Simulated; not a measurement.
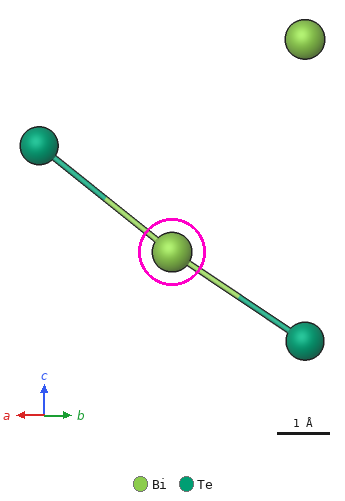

Perfect Bi2Te3. Style: ball-and-stick. Shown: the atoms within 5.4 Å of one point, in a slice 3.4 Å thick across the line of sight, along [110].

All numbers below come from DFT PBE, scalar-relativistic, plane waves, PAW. (plane-wave cutoff 420 eV; k-point mesh 2 × 2 × 2; occupations gaussian; smearing width 0.01 eV; collinear spin) The cell is small and the k-mesh coarse, so the numbers are rough. The axes drawn are those of the host's conventional cell.

A bismuth atom is replaced by vanadium at the ringed place, in charge state 0. The supercell has 35 sites, and the atoms are relaxed at the host's cell.

Q: Predict the relaxed surroundings of the defect.

A: In the host the Bi atom has 6 Te at 3.09 to 3.29 Å; the V atom ends with 6 Te at 2.80 to 2.87 Å. Of the host's atoms, a tellurium atom moves furthest from its site, by 0.46 Å. The V atom itself moves about 0.29 Å from where it was put, the exact value depending on how a shift of the host is counted. Relaxing the atoms from the host's sites lowers the energy by 1.04 eV. At a tolerance of 0.02 Å the relaxed supercell has space group R3.

The relaxed defect, seen from the same direction:

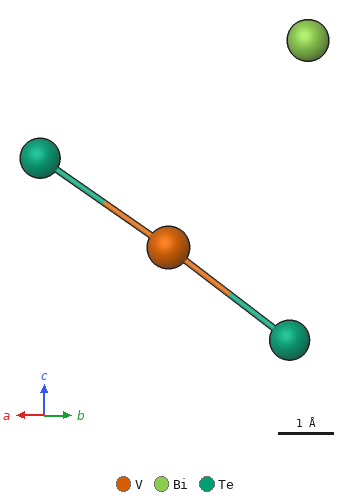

Limits of the set-up: without a dispersion correction the spacing of layers or molecules that only dispersion holds together is unreliable.

Wall time of the runs with 35 atoms in the input, where recorded: PBE single point, 20 s on 4 threads of Intel Xeon 6975P-C (Granite Rapids); PBE relaxation, 3.5 min on 4 threads of AMD EPYC 9R45 (Zen 5). The times give a sense of scale, and aren't a controlled comparison. The machines were shared with other jobs. The program was a development build.
